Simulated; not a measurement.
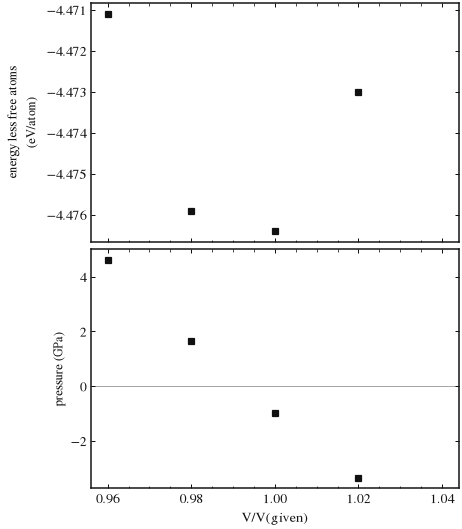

The figure shows the energy less free atoms and pressure against V/V(given) for ZnO, space group F-43m (No. 216).

Structure:
```
CELL_PARAMETERS angstrom
0.00000 2.31450 2.31450
2.31450 0.00000 2.31450
2.31450 2.31450 0.00000
ATOMIC_POSITIONS crystal
Zn 0.00000 0.00000 0.00000
O 0.75000 0.75000 0.75000
```

Calculation: periodic Kohn-Sham DFT of a crystal at fixed atoms, scaled to the stated factor times the given cell; pressure positive in compression, energy less spherical unpolarised free atoms. Level: PBE.

- method: all-electron LAPW
- relativity: scalar
- k mesh: 9×9×9
- occupations: Fermi–Dirac
- smearing width: 0.02 eV
- basis error target: 0.5 (meV/atom)
- nucleus: Gaussian

V(given) is 12.40 Å³/atom.

The point at V/V(given) 1.04 is left out of the plot. What does the calculation give there?

```json
{"V/V(given)": "1.04", "energy less free atoms (eV/atom)": "-4.4662", "pressure (GPa)": "-5.5"}
```

Cost: 5 timed runs behind this (inputs of 2 atoms) took 13 to 18 s of wall time each (median 14 s), on one thread (processor not recorded). The program was a development build.
